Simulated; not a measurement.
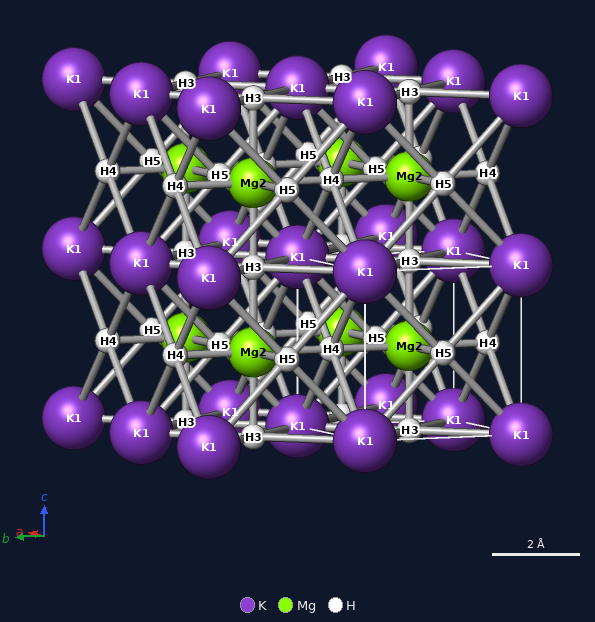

The structure (ball-and-stick view of the cell of the calculation, repeated 2 × 2 × 2, seen at an oblique angle; atoms are numbered from 1 in the order of the input).

**What a change does: single-point calculation on KMgH3**

System: KMgH3 (5 atoms in the cell).
Method of run 1: Kohn-Sham DFT of a periodic cell, PBE, built-in PAW, no spin polarisation.

The structure derives from an entry of the Crystallography Open Database. Text and figures count atoms from 1; the logs count them from 0 in places.

## The input, run 1
```yaml
crystal:
  lattice:
    - [3.9428340876, 0.0, 0.0]
    - [0.0, 3.9428340876, 0.0]
    - [0.0, 0.0, 3.9428340876]
  atoms:
    - { symbol: K, position: [0.0, 0.0, 0.0] }
    - { symbol: Mg, position: [0.5, 0.5, 0.5] }
    - { symbol: H, position: [0.5, 0.5, 0.0] }
    - { symbol: H, position: [0.5, 0.0, 0.5] }
    - { symbol: H, position: [0.0, 0.5, 0.5] }
hamiltonian:
  xc: pbe
  pseudopotentials: { kind: paw }
kpoints:
  mp_grid: { grid: [7, 7, 7] }
scf:
  occupations: { method: fermi_dirac, width: 0.05 }
output:
  forces: true
  stress: true
  eigenvalues: true
  write_density: true
  write_potential: true
  elf: true
  volumetric_format: npy
```

Launched with:
```bash
dft run input.yaml --threads 2 --pin off --max-ram 5120MiB --backend cpu --events-out ev --progress --plain --runs-dir out
```

Hardware: 2 threads of Arm Neoverse N1, 24 GiB of memory available, shared host.

## Output, shortened to warnings, some set-up lines, iterations and results (run 1)
```
Basis set: ecut = 420 eV, 1213 PW (Γ), exchange–correlation on 54×54×54 points (8 copies of the dense FFT grid, shifted against one another)
Symmetry: 48 space group operations
k-points: 20 of 343
Initial density: superposition of atomic densities (neutral atoms: chi_scale 0, normalization atom), corrected by the library's trained network
[...]
SCF iter   1: F=—  HF=-3510.477697 eV  |F-HF|=—  |Δ(HF+E_count)|=         —  Δρ=4.02e-4  dr2=4.38e-5  ethr=1.77e-3  ⟨swp⟩=5.7  Hψ=1769  notcnv=0
SCF iter   2: F=—  HF=-3510.476641 eV  |F-HF|=—  |Δ(HF+E_count)|=   1.06e-3  Δρ=2.23e-4  dr2=2.43e-5  ethr=1.99e-7  ⟨swp⟩=3.0  Hψ=827  notcnv=0
SCF iter   3: F=—  HF=-3510.476677 eV  |F-HF|=—  |Δ(HF+E_count)|=   3.53e-5  Δρ=1.06e-4  dr2=5.64e-6  ethr=1.10e-7  ⟨swp⟩=2.5  Hψ=407  notcnv=0
SCF iter   4: F=—  HF=-3510.476691 eV  |F-HF|=—  |Δ(HF+E_count)|=   1.47e-5  Δρ=2.92e-5  dr2=2.98e-7  ethr=2.56e-8  ⟨swp⟩=2.0  Hψ=420  notcnv=0  defer=2
SCF iter   5: F=-3510.476691 eV  HF=-3510.476691 eV  |F-HF|=1.78e-8  |Δ(HF+E_count)|=   1.92e-8  Δρ=7.82e-6  dr2=2.43e-8  ethr=1.36e-9  ⟨swp⟩=2.6  Hψ=519  notcnv=0  defer=2
SCF iter   6: F=-3510.476691 eV  HF=-3510.476691 eV  |F-HF|=7.54e-10  |Δ(HF+E_count)|=   9.29e-9  Δρ=1.48e-6  dr2=8.80e-10  ethr=1.11e-10  ⟨swp⟩=8.0  Hψ=1999  notcnv=0
SCF 1 converged in 6 iterations: F = -3510.476691 eV  dr2 = 8.80e-10
SCF converged after 6 iterations
Free energy (F): -3510.476691 eV
Harris-Foulkes:  -3510.476691 eV  (|F-HF|=7.54e-10)
Internal energy: -3510.476691 eV  (E = F + TS)
E sigma→0 (E₀):  -3510.476691 eV
Fermi energy:    4.986687 eV
--- Per-component energies (eV) ---
  E_band       = -461.902272
  E_kinetic    = 373.144114
  E_local      = -2222.861808  (includes V_loc(G=0)·N_el)
  E_nonlocal   = 112.099931
  E_hartree    = 786.668445
  E_xc         = -192.743896
  E_vxc        = -239.284419  (∫ρ·V_xc dr)
  E_paw        = -1075.544366  (= ΣΔE_a)
  E_vpaw       = -58.333170  (= ΣTr[D̂ρ^β])
  E_aug_tail   = -0.003589  (compensation charges beyond the density's cutoff)
  E_ewald      = -1291.235522
  E_smearing   = -0.000000  (= −TS)
  E_closure    = 0.000000  (closes the sum)
  Σ components = -3510.476691   (vs F -3510.476691, Δ=0.00e0)
--- Forces (eV/Å), atoms counted from 1 ---
  atom   1  K      0.00000000    -0.00000000     0.00000000
  atom   2  Mg     0.00000000    -0.00000000     0.00000000
  atom   3  H      0.00000000    -0.00000000     0.00000000
  atom   4  H      0.00000000    -0.00000000     0.00000000
  atom   5  H      0.00000000     0.00000000     0.00000000
  max |Σ_I F_I| component: 5.70e-29 eV/Å
--- Stress (GPa, compression-positive) ---
        2.359965       0.000000       0.000000
        0.000000       2.359965       0.000000
        0.000000       0.000000       2.359965
  P = ⅓ Tr σ = 2.3600 GPa (23.600 kbar)
```

The input of run 2 differs as follows (lines with − go, lines with + come):
```diff
-    - [3.9428340876, 0.0, 0.0]
-    - [0.0, 3.9428340876, 0.0]
-    - [0.0, 0.0, 3.9428340876]
+    - [4.051656406, 0.0, 0.0]
+    - [0.0, 4.051656406, 0.0]
+    - [0.0, 0.0, 4.051656406]
```

How does run 2 compare with run 1?

With the same functional and potentials, run 2 lies 4.8 meV per atom lower. The gap on the mesh goes from 3.06 to 2.77 eV. The pressure goes from 2.36 to −0.70 GPa. The volume per atom goes from 12.26 to 13.30 Å³. The cell is scaled evenly with the atoms at fixed fractional positions, so −ΔP/Δ ln V estimates the bulk modulus midway between the two volumes: about 37 GPa. The number of SCF iterations is the same. The plane waves at Γ go from 1213 to 1309.

## Output, shortened to warnings, some set-up lines, iterations and results (run 2)
```
Basis set: ecut = 420 eV, 1309 PW (Γ), exchange–correlation on 60×60×60 points (8 copies of the dense FFT grid, shifted against one another)
Symmetry: 48 space group operations
k-points: 20 of 343
Initial density: superposition of atomic densities (neutral atoms: chi_scale 0, normalization atom), corrected by the library's trained network
[...]
SCF iter   1: F=—  HF=-3510.501636 eV  |F-HF|=—  |Δ(HF+E_count)|=         —  Δρ=4.05e-4  dr2=4.57e-5  ethr=1.77e-3  ⟨swp⟩=5.7  Hψ=1742  notcnv=0
SCF iter   2: F=—  HF=-3510.500669 eV  |F-HF|=—  |Δ(HF+E_count)|=   9.67e-4  Δρ=2.38e-4  dr2=2.32e-5  ethr=2.08e-7  ⟨swp⟩=3.0  Hψ=832  notcnv=0
SCF iter   3: F=—  HF=-3510.500692 eV  |F-HF|=—  |Δ(HF+E_count)|=   2.26e-5  Δρ=1.34e-4  dr2=7.76e-6  ethr=1.06e-7  ⟨swp⟩=2.0  Hψ=521  notcnv=0
SCF iter   4: F=—  HF=-3510.500714 eV  |F-HF|=—  |Δ(HF+E_count)|=   2.21e-5  Δρ=3.94e-5  dr2=5.40e-7  ethr=3.53e-8  ⟨swp⟩=2.0  Hψ=521  notcnv=0  defer=2
SCF iter   5: F=-3510.500713 eV  HF=-3510.500713 eV  |F-HF|=1.60e-9  |Δ(HF+E_count)|=   3.05e-7  Δρ=2.93e-6  dr2=3.88e-9  ethr=2.46e-9  ⟨swp⟩=2.0  Hψ=488  notcnv=0  defer=2
SCF iter   6: F=-3510.500713 eV  HF=-3510.500713 eV  |F-HF|=2.71e-10  |Δ(HF+E_count)|=   2.66e-9  Δρ=8.10e-7  dr2=2.48e-10  ethr=1.76e-11  ⟨swp⟩=7.5  Hψ=1898  notcnv=0
SCF 1 converged in 6 iterations: F = -3510.500713 eV  dr2 = 2.48e-10
SCF converged after 6 iterations
Free energy (F): -3510.500713 eV
Harris-Foulkes:  -3510.500713 eV  (|F-HF|=2.71e-10)
Internal energy: -3510.500713 eV  (E = F + TS)
E sigma→0 (E₀):  -3510.500713 eV
Fermi energy:    4.252487 eV
--- Per-component energies (eV) ---
  E_band       = -476.652078
  E_kinetic    = 370.990815
  E_local      = -2275.897955  (includes V_loc(G=0)·N_el)
  E_nonlocal   = 111.895396
  E_hartree    = 806.564913
  E_xc         = -191.798308
  E_vxc        = -238.007480  (∫ρ·V_xc dr)
  E_paw        = -1075.697548  (= ΣΔE_a)
  E_vpaw       = -58.759486  (= ΣTr[D̂ρ^β])
  E_aug_tail   = -0.003441  (compensation charges beyond the density's cutoff)
  E_ewald      = -1256.554584
  E_smearing   = -0.000000  (= −TS)
  E_closure    = 0.000000  (closes the sum)
  Σ components = -3510.500713   (vs F -3510.500713, Δ=0.00e0)
--- Forces (eV/Å), atoms counted from 1 ---
  atom   1  K     -0.00000000     0.00000000     0.00000000
  atom   2  Mg     0.00000000     0.00000000    -0.00000000
  atom   3  H     -0.00000000    -0.00000000     0.00000000
  atom   4  H     -0.00000000     0.00000000    -0.00000000
  atom   5  H      0.00000000     0.00000000    -0.00000000
  max |Σ_I F_I| component: 6.07e-29 eV/Å
--- Stress (GPa, compression-positive) ---
       -0.695634      -0.000000       0.000000
       -0.000000      -0.695634       0.000000
        0.000000       0.000000      -0.695634
  P = ⅓ Tr σ = -0.6956 GPa (-6.956 kbar)
```

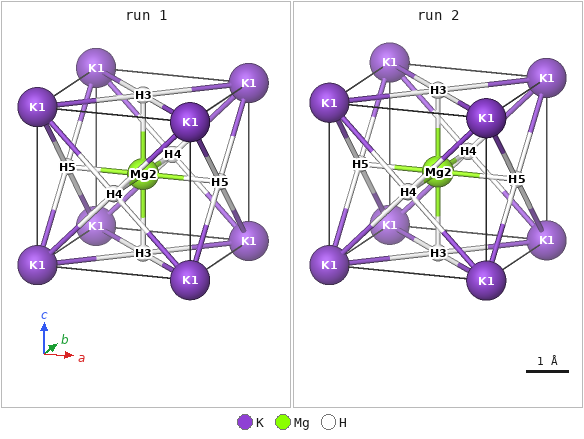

The two input geometries at one scale (ball-and-stick view of the cell of the calculation, seen slightly off an axis). No atom moves by more than 0.005 Å relative to the cell. The volume changes by +8.5 %, with a = b = c 3.943 → 4.052 Å (+2.8 %). Among the contacts that change: K1–H3 2.788 → 2.865 Å, Mg2–H3 1.971 → 2.026 Å.

## The two runs side by side

```csv
quantity,run 1,run 2
outcome,converged,converged
free energy per atom (eV),−702.0953,−702.1001
gap on the mesh (eV),3.06,2.77
pressure (GPa),2.36,−0.70
volume per atom (Å³),12.26,13.30
largest force (eV/Å),0.000,0.000
SCF iterations,6,6
irreducible k-points,20,20
plane waves at Γ,1213,1309
wall time (shared host),1.6 s,1.7 s
```
